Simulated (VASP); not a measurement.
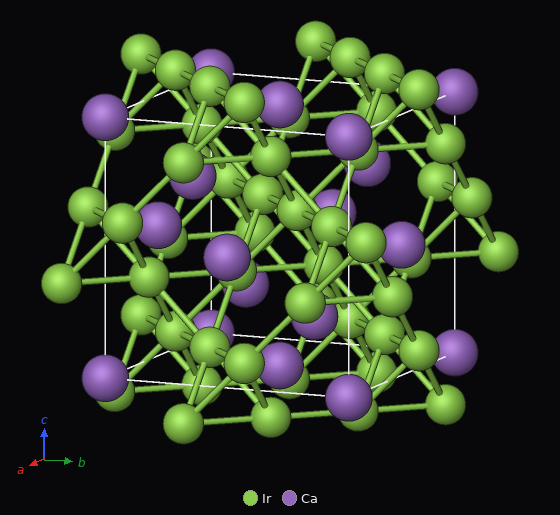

The compound is CaIr2 (space group Fd-3m, No. 227), taken as a cell listed in the Materials Project, as set up for an electronic-structure calculation.

Bonds are taken as Ir–Ir below 3 Å; Ca is left out of the net, as the electropositive filling of the structure; no other contact counts. Simplification: prune 0- and 1-connected atoms, fold 2-connected ones into links.

### What kind of net remains, and which atoms are its nodes?

A uninodal 6-connected, three-periodic net: Ir is a 6-connected node.

### Which named net is it?

It is the crs net, known from the B net of the cubic Laves phase and of pyrochlore.

### Is the net interpenetrated?

It is a single net, without interpenetration.

### Give the first eight terms of the coordination sequence (nodes one, two, three … edges away).

Ir: 6, 18, 48, 78, 126, 182, 240, 330.

Cost: the PBE single point behind this (6 atoms in its input) took 74 s of wall time on one MPI rank of Intel Xeon 6975P-C (Granite Rapids). Launch command: `mpirun -np 1 vasp_std > vasp.out`. The host was shared, so the time is rough.
